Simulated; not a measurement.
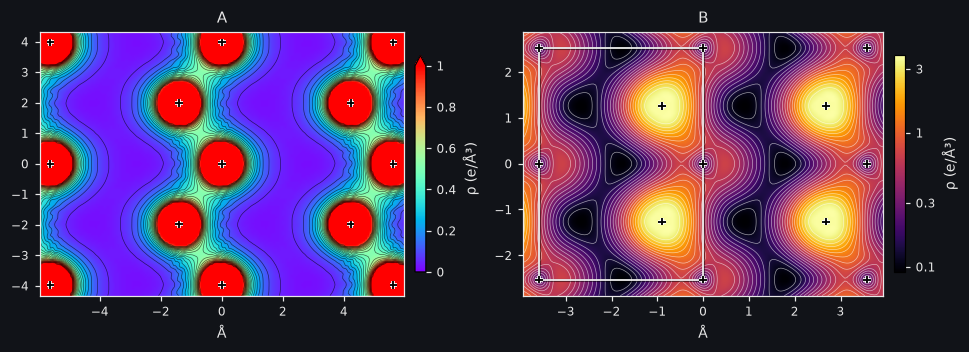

The valence pseudo-density of 2 systems, each on a plane through atoms (crosses mark nuclei in the plane).

All numbers below come from DFT LDA, scalar-relativistic, plane waves, PAW.

System 1: Ge, the (110) plane of the conventional cell. Space group Fd-3m; a cell that goes back to a database of computed crystals (as listed there, or changed since), not necessarily the ambient phase.

```xyz
8
Lattice="3.9750 -3.9750 0.0000 3.9750 3.9750 0.0000 0.0000 0.0000 5.6214" Properties=species:S:1:pos:R:3 pbc="T T T"
Ge    0.0000    0.0000    0.0000
Ge    3.9750    0.0000    0.0000
Ge    1.9875   -1.9875    2.8107
Ge    1.9875    1.9875    2.8107
Ge    1.9875    0.0000    1.4054
Ge    5.9624    0.0000    1.4054
Ge    3.9750   -1.9875    4.2161
Ge    3.9750    1.9875    4.2161
```

System 2: BN, the (101) plane of the conventional cell. Space group F-43m; a cell that goes back to a database of computed crystals (as listed there, or changed since), not necessarily the ambient phase.

Q: Which map belongs to which system?

A: Panel A is system 1, Ge: the plane holds Ge. Ge–Ge (2.43 Å): ρ is about 0.51 e/Å³ halfway. Panel B is system 2, BN: the plane holds B and N. B–N (1.55 Å): ρ at the midpoint is about 1.5 e/Å³.

Wall time of the runs with 2 atoms in the input: LDA single point, 3 s on 4 threads of Arm Neoverse V2; LDA cell relaxation, 4.2 s on one thread of Arm Neoverse N1. Launch command of the longer: `dft run input.yaml --threads 1 --pin off --max-ram 1228MiB --backend cpu --events-out ev --progress --plain --runs-dir out`. Each time covers all that its run computed. The hosts were shared with other jobs. The program was a development build.
